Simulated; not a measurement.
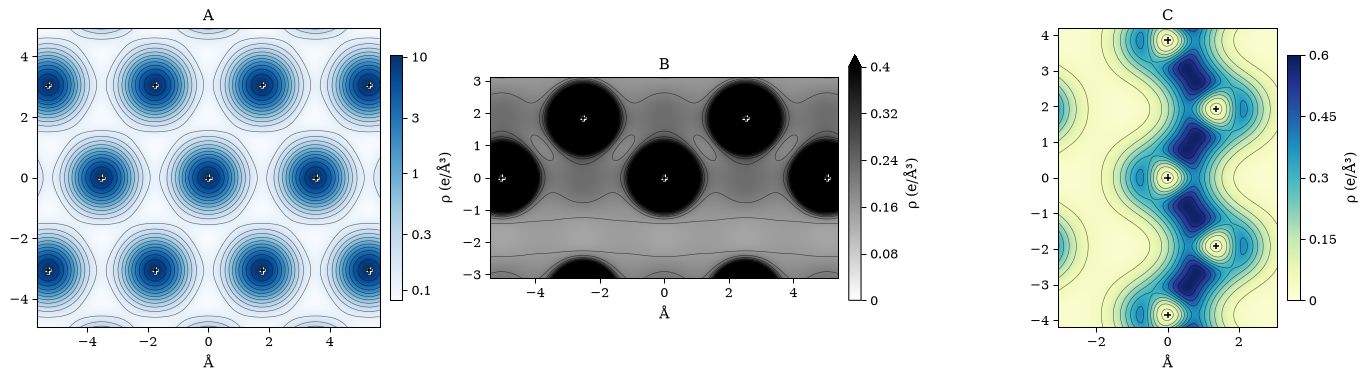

The valence electron density of 3 systems, each on a plane through atoms (crosses mark nuclei in the plane).

Computed with DFT r2SCAN, scalar-relativistic, plane waves, PAW.

System 1: Pb, the (100) plane of the calculation cell. Space group Fm-3m; a cell that goes back to a database of computed crystals (as listed there, or changed since), not necessarily the ambient phase.

```yaml
crystal:
  lattice:
    - [-7.49331, 7.49331, 0.00000]
    - [-7.49331, 0.00000, 7.49331]
    - [0.00000, 7.49331, 7.49331]
  atoms:
    - { symbol: Pb, position: [0.00000, 0.00000, 0.00000] }
    - { symbol: Pb, position: [0.33333, 0.00000, 0.00000] }
    - { symbol: Pb, position: [0.00000, 0.33333, 0.00000] }
    - { symbol: Pb, position: [0.00000, 0.00000, 0.33333] }
    - { symbol: Pb, position: [0.66667, 0.00000, 0.00000] }
    - { symbol: Pb, position: [0.33333, 0.33333, 0.00000] }
    - { symbol: Pb, position: [0.33333, 0.00000, 0.33333] }
    - { symbol: Pb, position: [0.00000, 0.66667, 0.00000] }
    - { symbol: Pb, position: [0.00000, 0.33333, 0.33333] }
    - { symbol: Pb, position: [0.00000, 0.00000, 0.66667] }
    - { symbol: Pb, position: [0.66667, 0.33333, 0.00000] }
    - { symbol: Pb, position: [0.66667, 0.00000, 0.33333] }
    - { symbol: Pb, position: [0.33333, 0.66667, 0.00000] }
    - { symbol: Pb, position: [0.33333, 0.33333, 0.33333] }
    - { symbol: Pb, position: [0.33333, 0.00000, 0.66667] }
    - { symbol: Pb, position: [0.00000, 0.66667, 0.33333] }
    - { symbol: Pb, position: [0.00000, 0.33333, 0.66667] }
    - { symbol: Pb, position: [0.66667, 0.66667, 0.00000] }
    - { symbol: Pb, position: [0.66667, 0.33333, 0.33333] }
    - { symbol: Pb, position: [0.66667, 0.00000, 0.66667] }
    - { symbol: Pb, position: [0.33333, 0.66667, 0.33333] }
    - { symbol: Pb, position: [0.33333, 0.33333, 0.66667] }
    - { symbol: Pb, position: [0.00000, 0.66667, 0.66667] }
    - { symbol: Pb, position: [0.66667, 0.66667, 0.33333] }
    - { symbol: Pb, position: [0.66667, 0.33333, 0.66667] }
    - { symbol: Pb, position: [0.33333, 0.66667, 0.66667] }
    - { symbol: Pb, position: [0.66667, 0.66667, 0.66667] }
```

System 2: Hf, the (110) plane of the conventional cell. Space group P6₃/mmc; a cell that goes back to a database of computed crystals (as listed there, or changed since), not necessarily the ambient phase.

System 3: Si, the (011) plane of the conventional cell. Space group Fd-3m; a cell that goes back to a database of computed crystals (as listed there, or changed since), not necessarily the ambient phase.

```xyz
8
Lattice="5.4437 0.0000 0.0000 0.0000 5.4437 0.0000 0.0000 0.0000 5.4437" Properties=species:S:1:pos:R:3 pbc="T T T"
Si    1.3609    1.3609    1.3609
Si    4.0828    4.0828    1.3609
Si    4.0828    1.3609    4.0828
Si    1.3609    4.0828    4.0828
Si    0.0000    0.0000    0.0000
Si    2.7219    2.7219    0.0000
Si    2.7219    0.0000    2.7219
Si    0.0000    2.7219    2.7219
```

**Match each panel to its system.**

Panel A is system 1, Pb: the plane holds Pb. Pb–Pb (3.53 Å): ρ at the midpoint is about 0.12 e/Å³. Panel B is system 2, Hf: the plane holds Hf. Hf–Hf (3.13 Å): ρ at the midpoint is about 0.19 e/Å³. Panel C is system 3, Si: the plane holds Si. Si–Si (2.36 Å): ρ at the midpoint is about 0.58 e/Å³.

Wall times: r2SCAN cell relaxation (2 runs, 2 atoms), 2.1 to 21 s each; r2SCAN single point (27 atoms), 20 s. They ran on 8 threads of Intel Xeon at 2.7 GHz. Launch command: `dft run input.yaml --threads 8 --pin off --max-ram 20480MiB --backend cpu --events-out ev --progress --plain --runs-dir out`. The times give a sense of scale, and aren't a controlled comparison. The hosts were shared, so the times are rough. The program was a development build.
